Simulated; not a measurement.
System: wurtzite GeSi, space group P6_3mc (No. 186), 4 atoms in the cell.

```
Ge Si
1.0
     3.90445    0.00000    0.00000
    -1.95223    3.38135    0.00000
     0.00000    0.00000    6.45078
Ge Si
2 2
Direct
  0.33333 0.66667 0.00039
  0.66667 0.33333 0.50039
  0.33333 0.66667 0.37461
  0.66667 0.33333 0.87461
```

Computed with an electronic-structure code: r2SCAN, built-in PAW, no spin polarisation, no spin-orbit coupling, 8×8×4 k mesh, 500 eV cutoff.

What does the calculation give for the electronic structure? The path is Γ–M–K–Γ–A–L–H–A|L–M|K–H.

The bands leave a gap. The gap along this path is 0.66 eV and indirect, from the valence-band top at Γ to the conduction-band bottom at M; the smallest direct gap is 0.78 eV, at Γ. Two bands meet at the valence-band top at Γ: it is doubly degenerate (spin aside). The top valence band spans 3.6 eV and the lowest conduction band 2.3 eV. The direct gaps are 3.57 eV at L, 4.78 eV at K and 3.89 eV at H.

Spin-orbit coupling is left out, which matters for Ge. The PAW data sets were made with another functional. LDA, GGA and most meta-GGA functionals understate gaps. The cell comes from a database of computed structures, and whether it is the stable form of this composition wasn't checked.

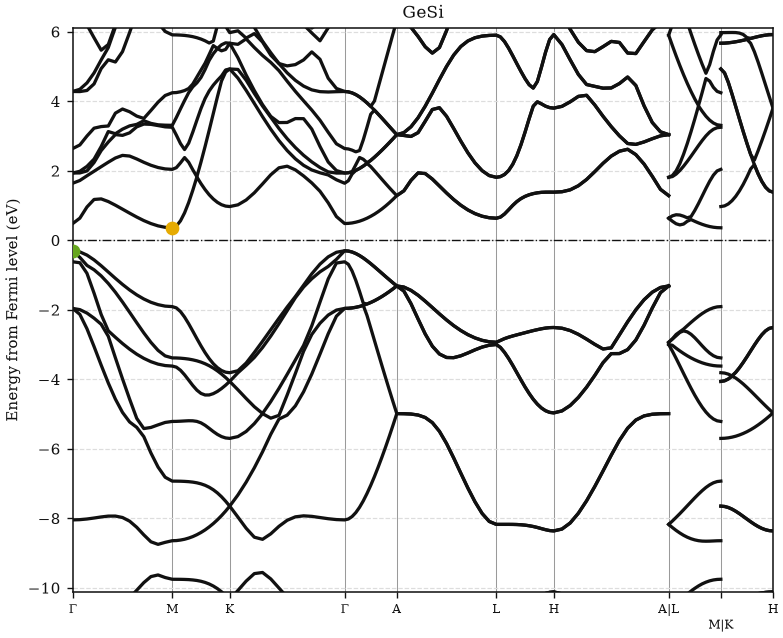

Band structure. Energies are counted from the Fermi level.

Cost: a run of the r2SCAN band structure behind this (4 atoms in its input) took 20 s on one thread of Intel Xeon at 2.3 GHz, with a peak memory of 0.58 GiB. Command: `dft run input.yaml --threads 1 --pin off --max-ram 3584MiB --backend cpu --events-out ev --progress --plain --runs-dir out`. The host was shared, so the time is rough. The program was a development build.
